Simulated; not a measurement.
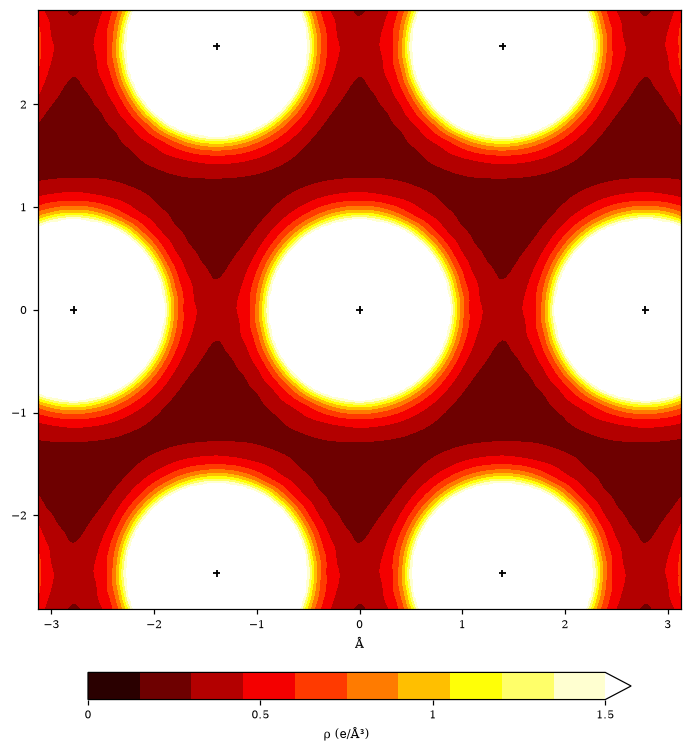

The valence pseudo-density on a plane through atoms (crosses mark nuclei in the plane).

Computed with an electronic-structure code, DFT PBE, scalar-relativistic, plane waves, PAW.

Candidates:
A. Au, a = 3.94 Å, b = 5.57 Å, c = 2.92 Å, α = 61.51°, β = 132.38°, γ = 90.00°. Space group Immm; a cell that goes back to a database of computed crystals (as listed there, or changed since), not necessarily the ambient phase.
B. TaSi₂ (slab), a = 4.81 Å, b = 6.60 Å, c = 26.82 Å, α = 90.00°, β = 90.00°, γ = 90.00°. Computed without spin polarisation.

### Which candidate gave the map?

Candidate A: Au on the (100) plane of the calculation cell, which holds Au. Au–Au (2.78 Å): the density is about 0.32 e/Å³ at the midpoint. Au–Au (2.92 Å): ρ at the midpoint is about 0.27 e/Å³.

Wall times: PBE cell relaxation (2 atoms), 14 s on 8 threads; PBE relaxation (27 atoms), 11 min on 4 threads. They ran on Intel Xeon Platinum 8259CL (Skylake/Cascade Lake). Each time covers all that its run computed. The hosts were shared, and the program was a development build.
